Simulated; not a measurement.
**A point defect in InGaP2: densities and their changes**

Supercell: a = 8.11 Å, b = 13.47 Å, c = 14.05 Å, α = 85.02°, β = 90.00°, γ = 81.35°.

Computed with DFT PBE, scalar-relativistic, plane waves, PAW.

Core electrons are frozen (PAW), so the maps are meaningful between the atoms, not at the nuclei.

Part 1: The defect

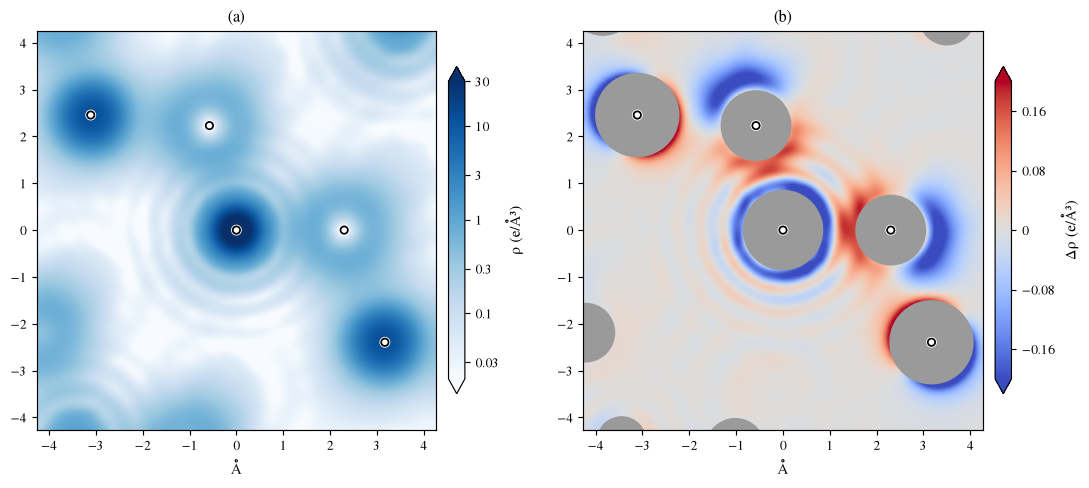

A point defect in InGaP2, in a 64-site supercell (relaxed): (a) valence pseudo-density and (b) its difference from the perfect crystal, on a plane through the defect site (centre) and two of its neighbours; periodic copies of the defect may show near the edges. Circles mark nuclei; grey discs cover the cores in (b).

Host space group R3m; k mesh 2×1×1, Gaussian smearing of 0.05 eV; spin-polarised. The host cell comes from a database of computed structures, not from a measurement. Periodic copies of the defect are only 8.1 Å apart, so its states may overlap. The defect started at one place with small seeded moments; other sites and spin states weren't tried.

Question: Which defect is it: an indium vacancy, Cu on an indium site or interstitial H?

Answer: Cu on an indium site: the site holds an atom whose density differs from that of its host twins. Counted by group (filled d shells left out), the cell holds 2 valence electrons fewer than the perfect one, and no moment.

Part 2: States near the Fermi level

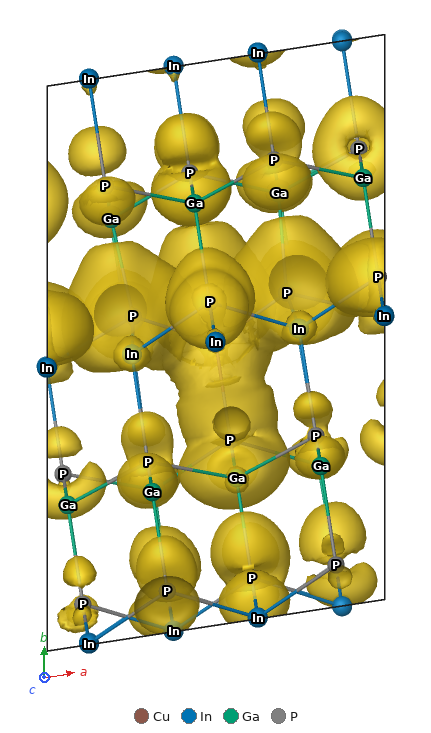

Cu on an indium site in InGaP2 (64-site supercell, relaxed). Density of the Kohn–Sham states between −0.25 and +0.25 eV from the Fermi level, scaled to one electron: yellow surface at 0.0015 1/Å³, in the supercell (defect at the centre) seen along the c axis.

Question: Describe this state.

Answer: The summed density of these states is partly localised: about 40 % of it stands above the even share that like atoms far from the site hold, and about 40 % lies on the five atoms within 2.4 Å of the site, out of 64. The largest shares are on the Cu atom at the site (10 %), three P atoms 2.3 Å from the site (25 % together) and one P atom 2.3 Å from the site (under 10 %).
- Shares are sums over atomic cells sized by the Bader volumes.
- The cell has no gap at its Fermi level, and in so small a cell a shallow state also piles up near the site, so this doesn't show a bound level.
- Projected on a minimal set of atomic orbitals, a measure other than the cells, its character is P 3p (80 %) and Cu 3d (10 %).
- The window holds 4.0 one-electron states a cell.
- The perfect supercell's gap on this k mesh is 0.6 eV (semilocal functionals narrow gaps, and a coarse mesh can miss the band edges).

Part 3: Changing the charge

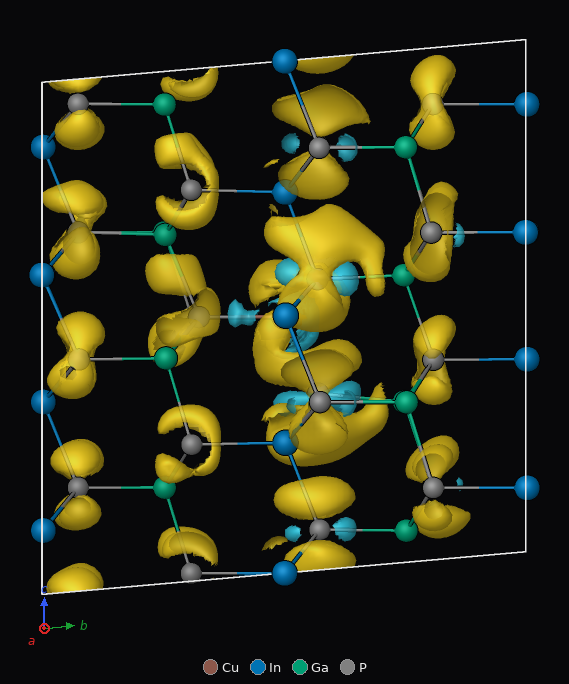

Cu on an indium site in InGaP2 (64-site supercell, charge −1 at the neutral defect's positions). Change of density from the neutral defect, for each electron added, positive where density is gained: yellow surfaces at +0.0015 and cyan ones at −0.0015 1/Å³, in the supercell (defect at the centre) seen along the a axis (the regions close to the nuclei are left out). Cores are masked to 0.9 Å (Cu), 0.9 Å (In), 0.8 Å (Ga) and 0.8 Å (P).

Host space group R3m; k mesh 2×1×1, Gaussian smearing of 0.05 eV; spin-polarised; the charge is compensated by a uniform background, with no correction for the cell's size. The host cell comes from a database of computed structures, not from a measurement. Periodic copies of the defect are only 8.1 Å apart, so its states may overlap. The defect started at one place with small seeded moments; other sites and spin states weren't tried.

Question: Does the defect hold the charge?

Answer: The map is the change of the whole density, so it holds the host's screening as well as the carrier: under 10 % of it stands above the even share that like atoms far from the site hold, and about 15 % lies on the five atoms within 2.4 Å of the site, out of 64.
Shares are sums over atomic cells sized by the Bader volumes.
The moment goes from 0.0 to 0.4 μB; a value that isn't whole means levels partly filled, by the smearing or over the k-points.
The charged cell has no gap at its Fermi level and the moment changes by less than the charge: the charge is exchanged largely with partly filled bands or levels, so in this small cell it isn't a clean charge state of the defect, whatever the isolated defect does.
The neutral cell has no gap at its Fermi level: its highest electrons sit in a partly filled band, so moments needn't be whole; PBE's narrow gaps, its spreading of carriers and the small cell can add to this.

Time and hardware: 5 timed runs behind this (inputs of 64 atoms) needed 13 s to 4.4 min of wall time each (median 2.5 min), on 8 threads of Arm Neoverse V2. Launch command: `dft run input.yaml --threads 8 --pin off --max-ram 16384MiB --backend cpu --events-out ev --progress --plain --runs-dir out`. The machines were shared, and the program was a development build.
